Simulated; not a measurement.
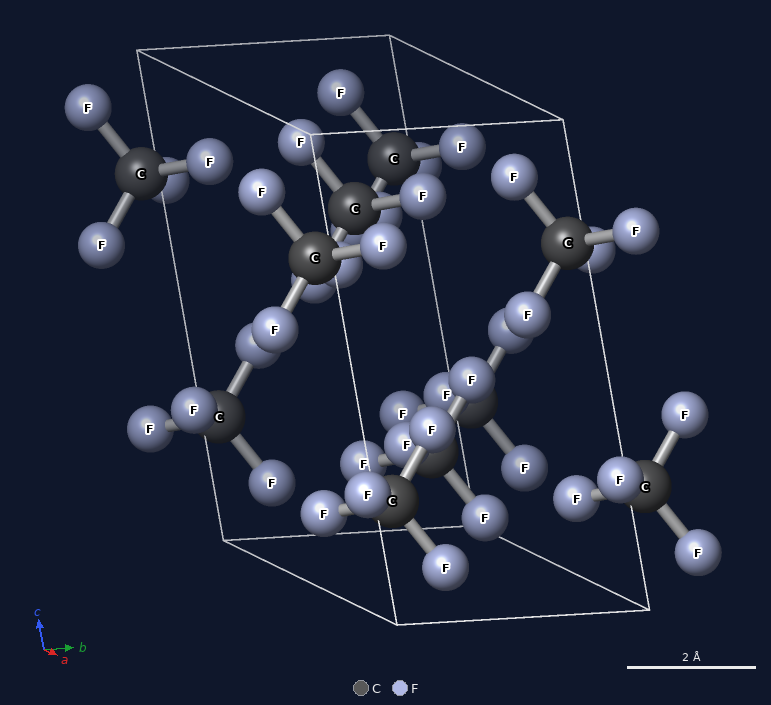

We look at a ball-and-stick model of the crystal slightly off an axis. One conventional unit cell is framed, with atoms on its boundary repeated. Finite groups of bonded atoms are drawn whole.

Cell constants: a = 8.26 Å, b = 4.18 Å, c = 8.22 Å, α = 90.00°, β = 120.07°, γ = 90.00°.

Treated as bonds: C–F up to 1.54 Å (cut-off distances).

The composition is CF₄.

### Identify the Bravais lattice.

Base-centred monoclinic.

### Determine the space group.

C2/c (No. 15), with C on 4e, F on 8f and F on 8f.

### Describe the environment of the C atoms.

Each C has four F in a tetrahedral arrangement at about 1.3 Å.

### What does the coordination shell of F look like?

One C at about 1.3 Å.

### Describe the connectivity.

The bonds build separate CF4 groups.

The initial geometry was a structure listed in the Materials Project. The atoms were relaxed in a fixed cell with the program, DFT, PBE, plane-wave PAW, scalar-relativistic.

Timing: the run behind this (10 atoms in its input) needed 67 s (wall time) on one thread of Arm Neoverse N1, with a peak memory of 0.52 GiB. The host was shared, so the time is rough. The program was a development build.
